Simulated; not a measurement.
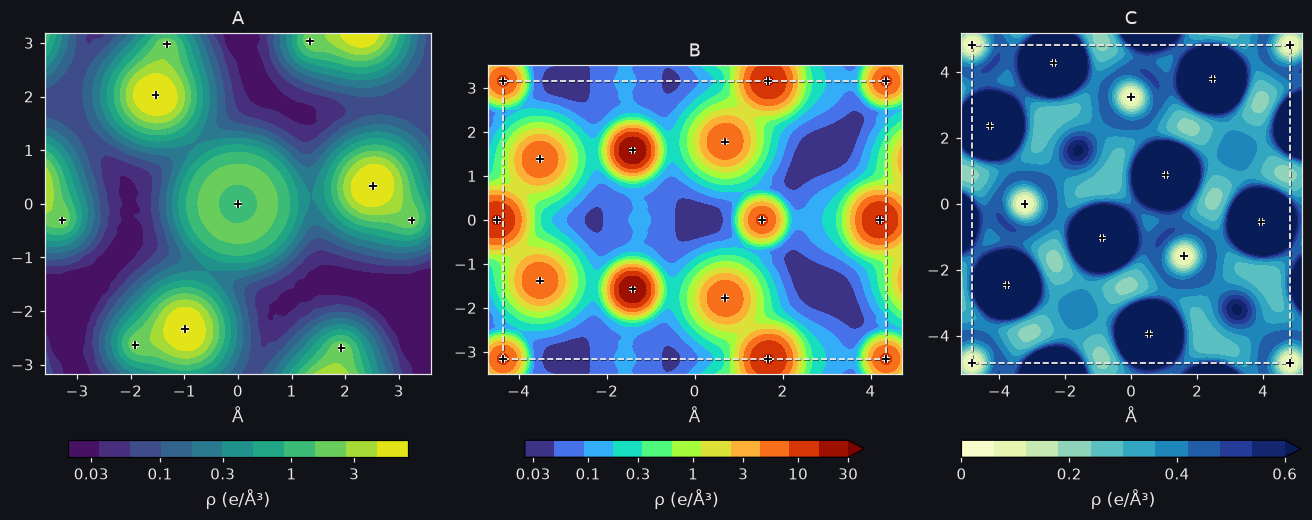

The valence charge density (pseudo) of 3 systems, each on a plane through atoms (crosses mark nuclei in the plane).

The calculation used DFT, r2SCAN, plane-wave PAW, default files, scalar-relativistic, frozen cores.

System 1: Si3Mo5, the (001) plane of the conventional cell. Space group I4/mcm; a cell that goes back to a database of computed crystals (as listed there, or changed since), not necessarily the ambient phase; computed without spin polarisation.

System 2: LiMgVO4, the (100) plane of the conventional cell. Space group Cmcm; a cell that goes back to a database of computed crystals (as listed there, or changed since), not necessarily the ambient phase; not relaxed (largest force 0.4 eV/Å); computed pressure about −6 GPa in this cell; computed without spin polarisation.

```xyz
28
Lattice="5.7139 0.0000 0.0000 0.0000 8.7143 0.0000 0.0000 0.0000 6.3233" Properties=species:S:1:pos:R:3 pbc="T T T"
Li    0.0000    1.4117    4.7425
Li    2.8570    5.7689    4.7425
Li    0.0000    7.3026    1.5808
Li    2.8570    2.9454    1.5808
Mg    0.0000    4.3572    3.1617
Mg    2.8570    0.0000    3.1617
Mg    0.0000    4.3572    0.0000
Mg    2.8570    0.0000    0.0000
V     0.0000    7.4438    4.7425
V     2.8570    3.0866    4.7425
V     0.0000    1.2705    1.5808
V     2.8570    5.6277    1.5808
O     0.0000    6.4612    6.1219
O     2.8570    2.1041    6.1219
O     1.4620    4.5478    1.5808
O     4.3189    0.1907    1.5808
O     1.3950    8.5237    4.7425
O     4.2519    4.1665    4.7425
O     0.0000    2.2531    2.9602
O     2.8570    6.6103    2.9602
O     0.0000    2.2531    0.2015
O     2.8570    6.6103    0.2015
O     1.4620    4.1665    4.7425
O     4.3189    8.5237    4.7425
O     1.3950    0.1907    1.5808
O     4.2519    4.5478    1.5808
O     0.0000    6.4612    3.3631
O     2.8570    2.1041    3.3631
```

System 3: LaH3O3, the (010) plane of the conventional cell. Space group P2₁/m; a cell that goes back to a database of computed crystals (as listed there, or changed since), not necessarily the ambient phase.

Q: Which map belongs to which system?

A: Panel A is system 3, LaH3O3: the plane holds La, H and O. O–H (0.97 Å): ρ is about 3.7 e/Å³ halfway. Panel B is system 2, LiMgVO4: the plane holds Li, Mg, V and O. V–O (1.69 Å): the density is about 1.5 e/Å³ at the midpoint. Panel C is system 1, Si3Mo5: the plane holds Si and Mo. Si–Mo (2.53 Å): the density is about 0.45 e/Å³ at the midpoint.

Cost: 3 timed runs behind this (inputs of 14 to 16 atoms) took 23 s to 1.8 min of wall time each, on one thread of Intel Xeon 6975P-C (Granite Rapids). Launch command: `dft run input.yaml --threads 1 --pin off --max-ram 3072MiB --backend cpu --events-out ev --progress --plain --runs-dir out`. The hosts were shared, so the times are rough. The program was a development build.
